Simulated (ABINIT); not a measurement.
# Run report: Al, geometry relaxation (part 1 of 2)

Al (Im-3m, 1 atom in the cell), computed with Kohn-Sham DFT of a periodic cell, PBEsol, PseudoDojo NC SR PBEsol v0.4.1 standard, no spin polarisation (ABINIT 10.8.3).

The structure derives from a Materials Project entry.

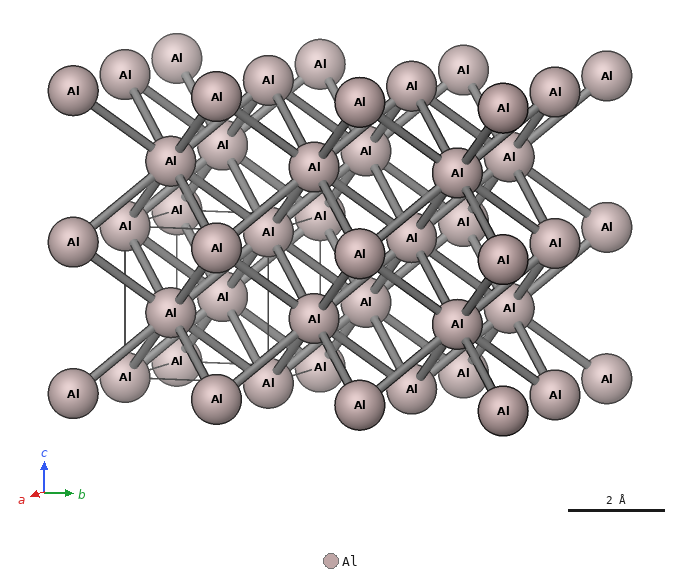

The structure as given in the input (ball-and-stick view of the cell 2 times as large as that of the calculation, set on its symmetry axes, repeated 2 × 3 × 2, seen slightly off an axis). An atom can appear more than once, as a periodic image. Near neighbours in the periodic cell (some may lie outside the picture): Al has 8 Al at 2.76 Å.

**Input**
```
# Pseudopotentials
pp_dirpath "./"
pseudos "Al.upf"

# Structure
acell 2.756071617 2.756071617 2.756071617 Angstrom
rprim
    -0.5773502692     0.5773502692     0.5773502692
     0.5773502692    -0.5773502692     0.5773502692
     0.5773502692     0.5773502692    -0.5773502692
ntypat 1
znucl 13
natom 1
typat 1
chkprim 0
chksymtnons 0
tolsym 1.0e-6
xred
            0.0            0.0            0.0

# Plane-wave basis
ecut 544.227725 eV
ecutsm 0.5

# k points
kptopt 1
ngkpt 9 9 9
nshiftk 1
shiftk 0.0 0.0 0.0

# Exchange and correlation
ixc -116133

# Bands and occupations
nband 6
occopt 3
tsmear 0.05 eV

# SCF cycle
nstep 80
tolvrs 1.0e-12

# Output
iomode 3
prteig 0
prtebands 0
prtwf 0
prtden 0

# Relaxation
ionmov 2
optcell 2
ntime 50
tolmxf 2.0e-5
dilatmx 1.08
```

Hardware: 1 thread of Arm Neoverse V2, 24 GiB of memory available, shared host.

Launched with:
```bash
abinit run.abi > log 2>&1
```

**The program's output**
```
.Version 10.8.3 of ABINIT
 Symmetries : space group Im -3 m (#229); Bravais cI (body-center cubic)
================================================================================
 Values of the parameters that define the memory need of the present run
     intxc =       0    ionmov =       2      iscf =       7    lmnmax =       6
     lnmax =       6     mgfft =      24  mpssoang =       3    mqgrid =    3001
     natom =       1  nloc_mem =       1    nspden =       1   nspinor =       1
    nsppol =       1      nsym =      48    n1xccc =    2501    ntypat =       1
    occopt =       3   xclevel =       2
       mpw =         600          nfft =       13824          nkpt =          35
================================================================================
================================================================================

--------------------------------------------------------------------------------
------------- Echo of variables that govern the present computation ------------
--------------------------------------------------------------------------------
 -outvars: echo values of preprocessed input variables --------
            acell      5.2082205395E+00  5.2082205395E+00  5.2082205395E+00 Bohr
              amu      2.69815390E+01
          chkprim           0
      chksymtnons           0
          dilatmx      1.08000000E+00
             ecut      2.00000000E+01 Hartree
           ecutsm      5.00000000E-01 Hartree
           ionmov           2
              ixc     -116133
         kptrlatt        9    0    0      0    9    0      0    0    9
          kptrlen      4.68739849E+01
            natom           1
            nband           6
            ngfft          24      24      24
             nkpt          35
            nstep          80
             nsym          48
            ntime          50
           ntypat           1
           occopt           3
          optcell           2
           prtden           0
        prtebands           0
           prteig           0
            prtwf           0
            rprim     -5.7735026920E-01  5.7735026920E-01  5.7735026920E-01
                       5.7735026920E-01 -5.7735026920E-01  5.7735026920E-01
                       5.7735026920E-01  5.7735026920E-01 -5.7735026920E-01
          spgroup         229
           tolmxf      2.00000000E-05
           tolsym      1.00000000E-06
           tolvrs      1.00000000E-12
           tsmear      1.83746611E-03 Hartree
            typat      1
            znucl       13.00000

================================================================================

 chkinp: Checking input parameters for consistency.

================================================================================
== DATASET  1 ==================================================================

--- !DatasetInfo
iteration_state: {dtset: 1, }
dimensions: {natom: 1, nkpt: 35, mband: 6, nsppol: 1, nspinor: 1, nspden: 1, mpw: 600, }
cutoff_energies: {ecut:  20.0, pawecutdg:  -1.0, }
electrons: {nelect:   3.00000000E+00, charge:   0.00000000E+00, occopt:   3.00000000E+00, tsmear:   1.83746611E-03, }
meta: {optdriver: 0, ionmov: 2, optcell: 2, iscf: 7, paral_kgb: 0, }
...

 Real(R)+Recip(G) space primitive vectors, cartesian coordinates (Bohr,Bohr^-1):
 R(1)= -3.0069675  3.0069675  3.0069675  G(1)=  0.0000000  0.1662805  0.1662805
 R(2)=  3.0069675 -3.0069675  3.0069675  G(2)=  0.1662805  0.0000000  0.1662805
 R(3)=  3.0069675  3.0069675 -3.0069675  G(3)=  0.1662805  0.1662805  0.0000000
 Unit cell volume ucvol=  1.0875424E+02 bohr^3
 Angles (23,13,12)=  1.09471221E+02  1.09471221E+02  1.09471221E+02 degrees

 getcut: wavevector=  0.0000  0.0000  0.0000  ngfft=  24  24  24
         ecut(hartree)=     23.328   => boxcut(ratio)=   2.11942

--- Pseudopotential description ------------------------------------------------
- pspini: atom type   1  psp file is ./Al.upf
  13.00000   3.00000  180301                  znucl, zion, pspdat
12 -116133 2 -1 1876                          pspcod,pspxc,lmax,lloc,mmax
     nproj     2     2     2

   2.05527854E+00                                ecore*ucvol(ha*bohr**3)
--------------------------------------------------------------------------------

================================================================================

=== [ionmov= 2] Broyden-Fletcher-Goldfarb-Shanno method (forces)
================================================================================

--- Iteration: ( 1/50) Internal Cycle: (1/1)
--------------------------------------------------------------------------------

---SELF-CONSISTENT-FIELD CONVERGENCE--------------------------------------------

--- !BeginCycle
iteration_state: {dtset: 1, itime: 1, icycle: 1, }
solver: {iscf: 7, nstep: 80, nline: 4, wfoptalg: 0, }
tolerances: {tolvrs: 1.00E-12, }
...

     iter   Etot(hartree)      deltaE(h)  residm     vres2
 ETOT  1  -2.3149931556861    -2.315E+00 5.863E-02 1.014E+00
 ETOT  2  -2.3162056756432    -1.213E-03 6.881E-03 4.854E-02
 ETOT  3  -2.3162115067294    -5.831E-06 4.059E-03 7.396E-05
 ETOT  4  -2.3162115163426    -9.613E-09 1.913E-03 1.886E-07
 ETOT  5  -2.3162115163732    -3.058E-11 7.383E-04 1.170E-09
 ETOT  6  -2.3162115163733    -9.592E-14 5.847E-04 3.996E-12
 ETOT  7  -2.3162115163733     1.510E-14 2.181E-04 6.902E-15

 At SCF step    7       vres2   =  6.90E-15 < tolvrs=  1.00E-12 =>converged.

 Cartesian components of stress tensor (hartree/bohr^3)
  sigma(1 1)= -7.33963551E-05  sigma(3 2)=  0.00000000E+00
  sigma(2 2)= -7.33963551E-05  sigma(3 1)=  0.00000000E+00
  sigma(3 3)= -7.33963551E-05  sigma(2 1)=  0.00000000E+00

--- !ResultsGS
iteration_state: {dtset: 1, itime: 1, icycle: 1, }
comment   : Summary of ground state results
lattice_vectors:
- [ -3.0069675,   3.0069675,   3.0069675, ]
- [  3.0069675,  -3.0069675,   3.0069675, ]
- [  3.0069675,   3.0069675,  -3.0069675, ]
lattice_lengths: [   5.20822,    5.20822,    5.20822, ]
lattice_angles: [109.471, 109.471, 109.471, ] # degrees, (23, 13, 12)
lattice_volume:   1.0875424E+02
convergence: {deltae:  1.510E-14, res2:  6.902E-15, residm:  2.181E-04, diffor: null, }
etotal    :  -2.31621152E+00
entropy   :   0.00000000E+00
fermie    :   2.93820231E-01
cartesian_stress_tensor: # hartree/bohr^3
- [ -7.33963551E-05,   0.00000000E+00,   0.00000000E+00, ]
- [  0.00000000E+00,  -7.33963551E-05,   0.00000000E+00, ]
- [  0.00000000E+00,   0.00000000E+00,  -7.33963551E-05, ]
pressure_GPa:   2.1594E+00
xred      :
- [  0.0000E+00,   0.0000E+00,   0.0000E+00, Al]
cartesian_forces: # hartree/bohr
- [ -0.00000000E+00,  -0.00000000E+00,  -0.00000000E+00, ]
force_length_stats: {min:   0.00000000E+00, max:   0.00000000E+00, mean:   0.00000000E+00, }
...

 Integrated electronic density in atomic spheres:
 ------------------------------------------------
 Atom  Sphere_radius  Integrated_density
    1        2.00000          0.90592433

---OUTPUT-----------------------------------------------------------------------

 Cartesian coordinates (xcart) [bohr]
  0.00000000000000E+00  0.00000000000000E+00  0.00000000000000E+00
 Reduced coordinates (xred)
  0.00000000000000E+00  0.00000000000000E+00  0.00000000000000E+00
 Cartesian forces (fcart) [Ha/bohr]; max,rms= 0.00000E+00 0.00000E+00 (free atoms)
 -0.00000000000000E+00 -0.00000000000000E+00 -0.00000000000000E+00
 Gradient of E wrt nuclear positions in reduced coordinates (gred)
 -0.00000000000000E+00 -0.00000000000000E+00 -0.00000000000000E+00
 Scale of Primitive Cell (acell) [bohr]
  5.20822053951781E+00  5.20822053951781E+00  5.20822053951781E+00
 Real space primitive translations (rprimd) [bohr]
 -3.00696753054358E+00  3.00696753054358E+00  3.00696753054358E+00
  3.00696753054358E+00 -3.00696753054358E+00  3.00696753054358E+00
  3.00696753054358E+00  3.00696753054358E+00 -3.00696753054358E+00
 Unitary Cell Volume (ucvol) [Bohr^3]=  1.08754242325050E+02
 Angles (23,13,12)= [degrees]
  1.09471220634491E+02  1.09471220634491E+02  1.09471220634491E+02
 Lengths [Bohr]
  5.20822053961139E+00  5.20822053961139E+00  5.20822053961139E+00
 Stress tensor in cartesian coordinates (strten) [Ha/bohr^3]
 -7.33963551242446E-05  0.00000000000000E+00  0.00000000000000E+00
  0.00000000000000E+00 -7.33963551242446E-05  0.00000000000000E+00
  0.00000000000000E+00  0.00000000000000E+00 -7.33963551242445E-05
 Total energy (etotal) [Ha]= -2.31621151637326E+00

--- Iteration: ( 2/50) Internal Cycle: (1/1)
--------------------------------------------------------------------------------

---SELF-CONSISTENT-FIELD CONVERGENCE--------------------------------------------

--- !BeginCycle
iteration_state: {dtset: 1, itime: 2, icycle: 1, }
solver: {iscf: 7, nstep: 80, nline: 4, wfoptalg: 0, }
tolerances: {tolvrs: 1.00E-12, }
...

     iter   Etot(hartree)      deltaE(h)  residm     vres2
 ETOT  1  -2.3162575507552    -2.316E+00 1.569E-04 3.360E-04
 ETOT  2  -2.3162575803154    -2.956E-08 9.596E-05 1.492E-05
 ETOT  3  -2.3162575821669    -1.851E-09 1.218E-04 2.792E-08
 ETOT  4  -2.3162575821711    -4.224E-12 5.233E-05 5.630E-11
 ETOT  5  -2.3162575821711    -7.105E-15 6.350E-05 1.718E-13

 At SCF step    5       vres2   =  1.72E-13 < tolvrs=  1.00E-12 =>converged.

 Cartesian components of stress tensor (hartree/bohr^3)
  sigma(1 1)= -5.46779488E-05  sigma(3 2)=  0.00000000E+00
  sigma(2 2)= -5.46779488E-05  sigma(3 1)=  0.00000000E+00
  sigma(3 3)= -5.46779488E-05  sigma(2 1)=  0.00000000E+00

--- !ResultsGS
iteration_state: {dtset: 1, itime: 2, icycle: 1, }
comment   : Summary of ground state results
lattice_vectors:
- [ -3.0135885,   3.0135885,   3.0135885, ]
- [  3.0135885,  -3.0135885,   3.0135885, ]
- [  3.0135885,   3.0135885,  -3.0135885, ]
lattice_lengths: [   5.21969,    5.21969,    5.21969, ]
lattice_angles: [109.471, 109.471, 109.471, ] # degrees, (23, 13, 12)
lattice_volume:   1.0947422E+02
convergence: {deltae: -7.105E-15, res2:  1.718E-13, residm:  6.350E-05, diffor: null, }
etotal    :  -2.31625758E+00
entropy   :   0.00000000E+00
fermie    :   2.91174663E-01
cartesian_stress_tensor: # hartree/bohr^3
- [ -5.46779488E-05,   0.00000000E+00,   0.00000000E+00, ]
- [  0.00000000E+00,  -5.46779488E-05,   0.00000000E+00, ]
- [  0.00000000E+00,   0.00000000E+00,  -5.46779488E-05, ]
pressure_GPa:   1.6087E+00
xred      :
- [  0.0000E+00,   0.0000E+00,   0.0000E+00, Al]
cartesian_forces: # hartree/bohr
- [ -0.00000000E+00,  -0.00000000E+00,  -0.00000000E+00, ]
force_length_stats: {min:   0.00000000E+00, max:   0.00000000E+00, mean:   0.00000000E+00, }
...

 Integrated electronic density in atomic spheres:
 ------------------------------------------------
 Atom  Sphere_radius  Integrated_density
    1        2.00000          0.90938701

---OUTPUT-----------------------------------------------------------------------
```
